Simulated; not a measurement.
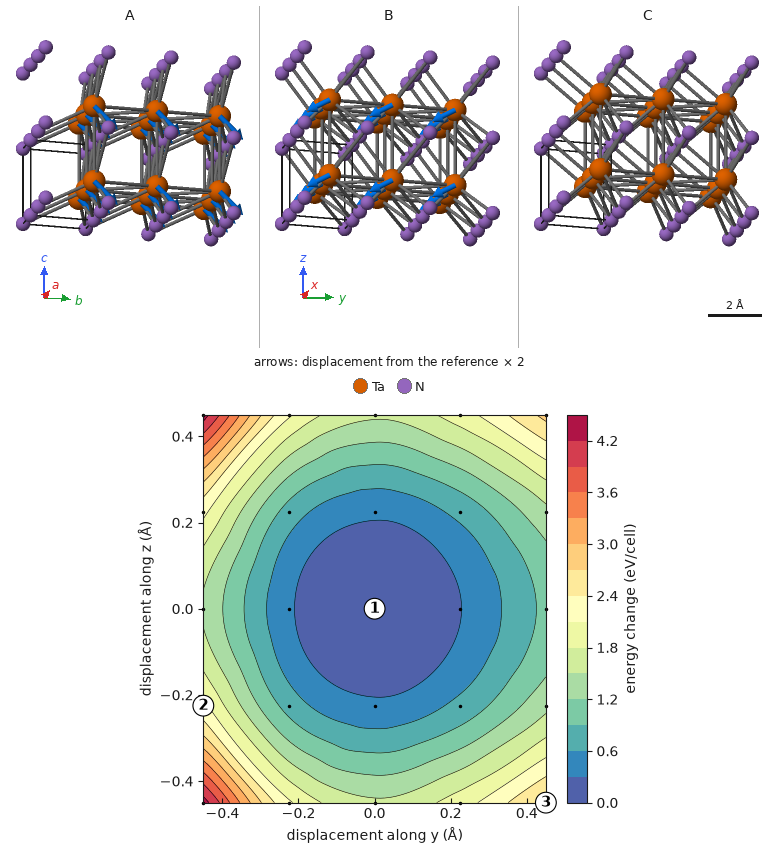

A scan of crystalline TaN (P-6m2): the Ta atom (one in each cell of 2 atoms) is moved over the plane of the Cartesian directions y and z, all else fixed. The map is interpolated between the computed points (dots). The frames are shuffled; each belongs to one numbered point. Style: ball-and-stick. Shown: the cell of the calculation, repeated 3 × 3 × 2 with one cell outlined, nearly along the normal of the scanned plane. Blue arrows: displacements from the reference.

These are results of DFT PBEsol, scalar-relativistic, plane waves, PAW, not measurements. Settings: plane-wave cutoff 420 eV; k-point mesh 18 × 18 × 16; occupations gaussian; smearing width 0.15 eV; no spin polarisation. Energies (free energies at the smearing named) are counted from the cell as listed in its source, which wasn't relaxed.

Which frame belongs to which numbered point?

Point 1 is frame C, at (0.000, 0.000) and 0.00 eV/cell; 2 is frame B, at (−0.450, −0.225) and 2.18 eV/cell; 3 is frame A, at (0.450, −0.450) and 2.79 eV/cell. In pairs of (displacement along y (Å); displacement along z (Å)): the lowest computed point lies at (0.000, 0.000) (0.00 eV/cell), the highest at (−0.450, −0.450), (−0.450, 0.450) (4.34 eV/cell).  Over the ranges scanned the energy rises by about as much along both axes.

Run times: 15 of the runs behind this (PBEsol single point; inputs of 2 atoms) took 8.9 to 44 s of wall time each (median 29 s), on one thread of Arm Neoverse V2 or Intel Xeon Platinum 8259CL (Skylake/Cascade Lake). Launch command: `dft run input.yaml --threads 1 --pin off --max-ram 2560MiB --backend cpu --events-out ev --progress --plain --runs-dir out`. The hosts were shared, so the times are rough. The program was a development build.
